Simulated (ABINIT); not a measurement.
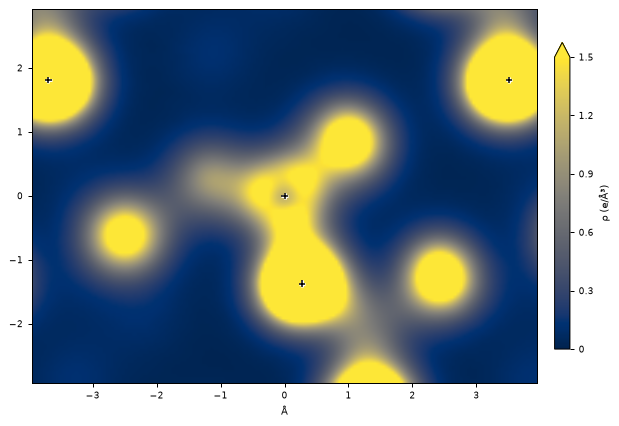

The valence electron density on a plane through atoms (crosses mark nuclei in the plane).

All numbers below come from Kohn-Sham DFT of a periodic cell, PBE, JTH PAW PBE v2.0 (ABINIT).

Candidates:
A. CO2, a = 3.95 Å, b = 3.95 Å, c = 6.03 Å, α = 90.00°, β = 90.00°, γ = 90.00°. Space group I-42d; a cell that goes back to a database of computed crystals (as listed there, or changed since), not necessarily the ambient phase.
B. CoO, a = 4.26 Å, b = 4.26 Å, c = 4.26 Å, α = 90.00°, β = 90.00°, γ = 90.00°. Space group Fm-3m; computed pressure about −7 GPa in this cell; spin-polarised.

Which system is this?

Answer. Candidate A: CO2 on the (111) plane of the conventional cell, which holds O and C. C–O (1.40 Å): ρ at the midpoint is about 2.2 e/Å³.

Cost: of two timed runs behind this (PBE single point; inputs of 2 to 6 atoms), the shorter took 14 s of wall time and the longer 18 s, on one thread of Arm Neoverse V2. Launch command: `abinit run.abi > log 2>&1`. The hosts were shared with other jobs.
